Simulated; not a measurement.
Input file:

```
crystal:
  lattice:
    - [0.0, -7.2420010012, 0.0]
    - [7.2420010012, 0.0, 0.0]
    - [-3.6210005006, 3.6210005006, 5.2824378385]
  atoms:
    - { symbol: Zr, position: [0.0, 0.0, 0.0] }
    - { symbol: Zr, position: [0.5, 0.0, 0.0] }
    - { symbol: Zr, position: [0.0, 0.5, 0.0] }
    - { symbol: Zr, position: [0.5, 0.5, 0.0] }
    - { symbol: Zr, position: [0.5, 0.5, 0.5] }
    - { symbol: Zr, position: [1.0, 0.5, 0.5] }
    - { symbol: Zr, position: [0.5, 0.0, 0.5] }
    - { symbol: Zr, position: [1.0, 0.0, 0.5] }
    - { symbol: Se, position: [0.5964053096, 0.3464053096, 0.1928106192] }
    - { symbol: O, position: [0.9035946904, 0.6535946904, 0.3071893808] }
    - { symbol: O, position: [0.4035946904, 0.1535946904, 0.3071893808] }
    - { symbol: O, position: [0.9035946904, 0.1535946904, 0.3071893808] }
    - { symbol: O, position: [0.6535946904, 0.9035946904, 0.8071893808] }
    - { symbol: O, position: [0.1535946904, 0.9035946904, 0.8071893808] }
    - { symbol: O, position: [0.6535946904, 0.4035946904, 0.8071893808] }
    - { symbol: O, position: [0.1535946904, 0.4035946904, 0.8071893808] }
    - { symbol: O, position: [0.3464053096, 0.5964053096, 0.6928106192] }
    - { symbol: O, position: [0.8464053096, 0.5964053096, 0.6928106192] }
    - { symbol: O, position: [0.3464053096, 0.0964053096, 0.6928106192] }
    - { symbol: O, position: [0.8464053096, 0.0964053096, 0.6928106192] }
    - { symbol: O, position: [0.0964053096, 0.3464053096, 0.1928106192] }
    - { symbol: O, position: [0.5964053096, 0.8464053096, 0.1928106192] }
    - { symbol: O, position: [0.0964053096, 0.8464053096, 0.1928106192] }
basis:
  ecutwfc: 420
  xc_grid: 2
kpoints:
  mp_grid: { grid: [2, 2, 2], shift: [0.0, 0.0, 0.0] }
hamiltonian:
  xc: pbe
scf:
  occupations: { method: gaussian, width: 0.02 }
output:
  forces: true
  stress: false
  eigenvalues: true
  write_density: true
  write_potential: true
  elf: true
  volumetric_format: npy
relax:
  adjacent_minimum: "off"
  f_tol: 0.02
  max_steps: 60
```

Command:

```sh
dft run input.yaml --threads 4 --pin off --max-ram 10240MiB --backend cpu --events-out ev --progress --plain --runs-dir out
```

The fields are those of the run's last geometry, not of the input's.

Method: DFT PBE, scalar-relativistic, plane waves, PAW.

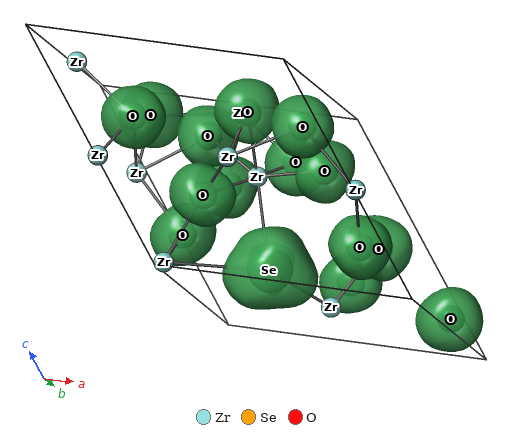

Zr8SeO14 (cell with a defect). Isosurface of the ELF at 0.7 (green), seen at an oblique angle. Only the valence region is drawn (cores and ρ < 0.01 e/Å³ removed). Sticks mark near contacts.

Core electrons are frozen (PAW), and the valence fields are smoothed inside the atomic spheres.

Question: Where are the electrons localised?

Answer: The ELF exceeds this value in 14 regions wrapped around O (the valence shell of each), one region wrapped around Se (its valence shell) and one pocket between the atoms, centred on no nucleus (multi-centre or interstitial), counted in one cell of 23 atoms. Any copies at cell faces, edges or corners count once.

Values along some short contacts:
Zr–O (1.95 Å): the ELF peaks at about 0.80 in the valence shell of O, 0.6 Å from its nucleus, and drops to about 0.30 between the two atoms: no localised pair shows between them. Zr–Se (2.50 Å): the ELF is about 0.50 at the midpoint.

Cost: the PBE relaxation behind this (23 atoms in its input) took 5.9 min on 4 threads of AMD EPYC (Zen 3), with a peak memory of 1.1 GiB. The host was shared, so the time is rough. The program was a development build.
